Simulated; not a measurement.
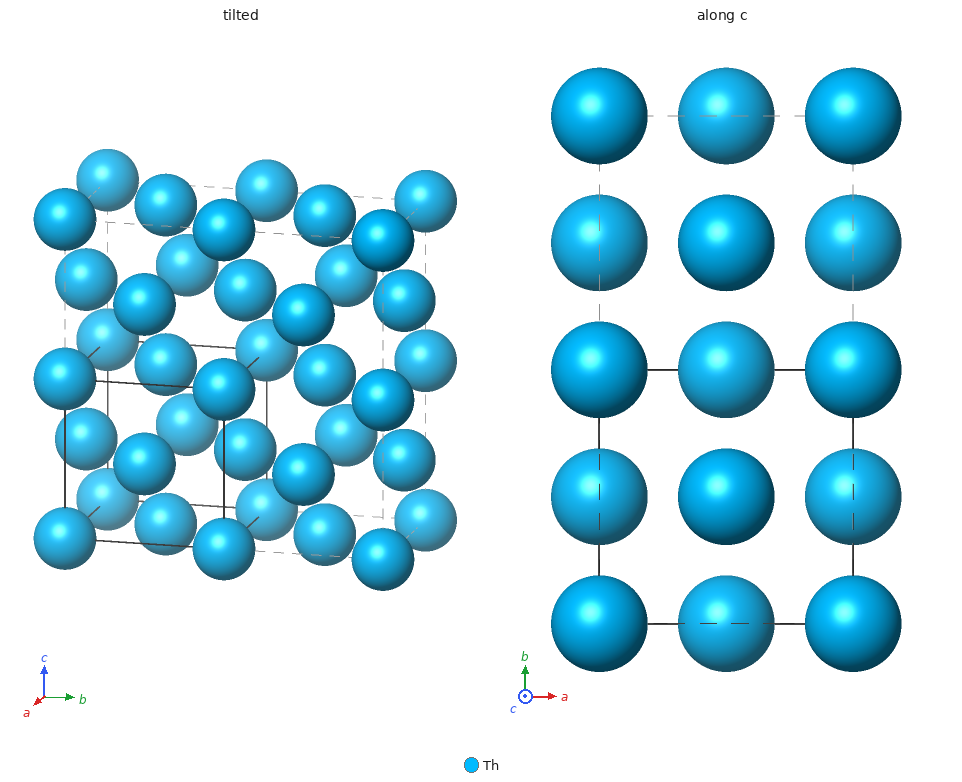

A spheres-only picture of a crystal structure, seen slightly off an axis and along the c axis. The conventional unit cell (solid box) is repeated to 1×2×2 cells. Cell: a = 5.084 Å, b = 5.084 Å, c = 5.084 Å, α = 90.00°, β = 90.00°, γ = 90.00°.

- The element is thorium.
- Space group Fm-3m (No. 225), lattice face-centred cubic.
- The structure is of the kind named face-centred cubic (Cu type).
- The cell holds four atoms.
- Around each Th lie twelve Th in a cuboctahedral arrangement at about 3.6 Å.

It goes back to a structure as deposited in the Crystallography Open Database. Earlier steps of the study may have refined or changed the cell and positions. The program was used for an electronic-structure calculation on it.

The run behind this took 11 s (wall time) on one thread (processor not recorded). The program was a development build.
